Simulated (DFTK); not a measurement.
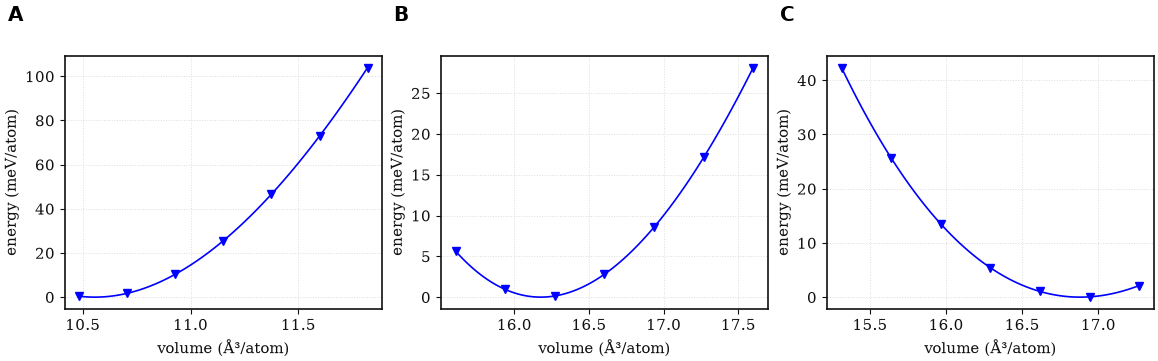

Each panel shows the energy against volume for one of these solids: Al, Fm-3m (No. 225); BeSe, F-43m (No. 216); HfO₂, Fm-3m (No. 225).

How it was computed, with DFTK 0.8.2: plane-wave DFT, no spin polarisation; energies at scaled volumes of the given cell, shape and fractions fixed, counted from the fit's minimum, third-order Birch-Murnaghan fit. Level: PBEsol.

Match the panels to the solids.

A is HfO₂ (energy from 0 meV/atom to 104 meV/atom, V0 10.56 Å³/atom, B0 268 GPa); B is Al (energy from 0.14 meV/atom to 28.12 meV/atom, V0 16.18 Å³/atom, B0 84 GPa); C is BeSe (energy from 0.06 meV/atom to 42.33 meV/atom, V0 16.88 Å³/atom, B0 79.6 GPa).

Run times: 3 timed runs behind this (PBEsol equation of state) took 98 s to 22 min of wall time each, on one thread of various AMD EPYC and Intel Xeon processors. The hosts were shared, so the times are rough.
